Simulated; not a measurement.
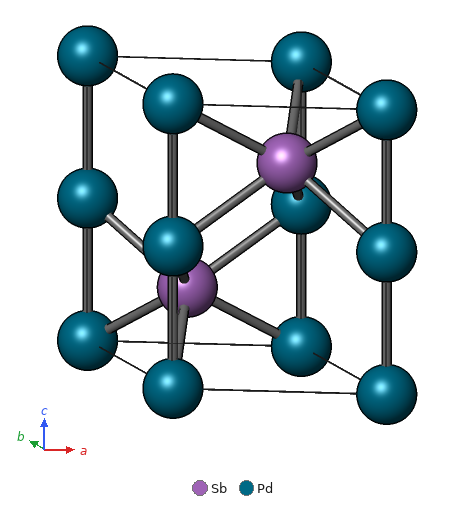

The figure gives a ball-and-stick picture of the atoms, viewed slightly off an axis. The lines enclose the conventional unit cell; boundary atoms appear with their images.

### Determine the stoichiometry.

SbPd. The cell holds 2 Sb, 2 Pd, counting shared atoms by their share.

### Lattice type?

Primitive hexagonal.

### Give the space group.

P6_3/mmc (No. 194), with Sb on 2c and Pd on 2a.

### Identify the structure type.

Nickel arsenide (NiAs) type.

The model was built from a structure as deposited in the Crystallography Open Database. Earlier steps of the study, as a rule a relaxation of our own, may have changed the cell and positions, so they can lie some per cent off the listed ones. It was run through an electronic-structure code as a DFT input.

Run time: a run of the PBEsol single point behind this (4 atoms in its input) took 18 s of wall time on one thread of Arm Neoverse V1, with a peak memory of 0.51 GiB. The host was shared, so the time is rough. The program was a development build.
